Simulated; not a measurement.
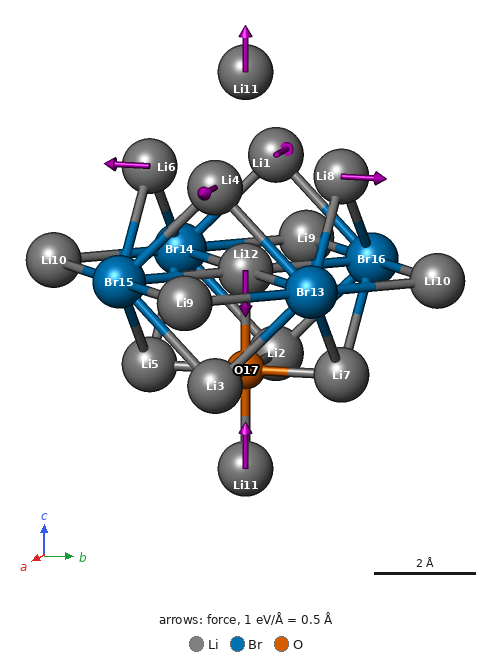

Starting geometry of a defect cell of composition Li12Br4O3 (cell charge +2) with the computed forces as purple arrows. A ball-and-stick model of the atoms within 4.2 Å of the atom that moves most (axes of the conventional cell (2 times the calculation's cell) (origin shifted)), seen slightly off an axis. Lengths and directions refer to the drawn axes.

Case: O vacancy, atoms relaxed.

Computed with an electronic-structure code, DFT PBE, scalar-relativistic, plane waves, PAW. (plane-wave cutoff 420 eV; k-point mesh 4 × 4 × 4; occupations gaussian; smearing width 0.05 eV; no spin polarisation; atoms relaxed in a fixed cell; force threshold 0.02 eV/Å; at most 50 steps)

> Is this structure relaxed? If not, where do the atoms go?

It isn't relaxed: the largest force vector, on Li atoms, is 1.92 eV/Å. The atoms end up moving mostly along the starting forces (cosine between the two patterns 1.00). The largest moves, 0.28 Å, are those of Li1, Li4, Li6, Li8, Li11 and Li12. Li12 goes along −c. O and Br stay in place. The cell stays as it was. Near-neighbour distances that change, for instance: Li11–O17 1.994 → 1.718 Å, Li12–Br13 2.819 → 2.833 Å. Bond angles that change, for instance: Br13–Li12–Br14 180.0° → 168.8°, Br13–Li12–O17 90.0° → 95.6°. The energy falls by 1.969 eV per cell of the calculation in 3 accepted moves (4 points after the start). Largest force component: 1.9 eV/Å at the start, 0.014 eV/Å at the end. 1 step only repeated the SCF at the same geometry.

Limits of the set-up: the periodic images lie only 6.9 Å apart, so the values are limited by the cell's size; the cell is charged, on a uniform background, and energies carry no finite-size correction.

Run time: the PBE relaxation behind this (19 atoms in its input) took 6.3 s of wall time on 4 threads of Intel Xeon 6975P-C (Granite Rapids), with a peak memory of 0.83 GiB. Launch command: `dft run input.yaml --threads 4 --pin off --max-ram 9216MiB --backend cpu --events-out ev --progress --plain --runs-dir out`. The host was shared, so the time is rough. The program was a development build.
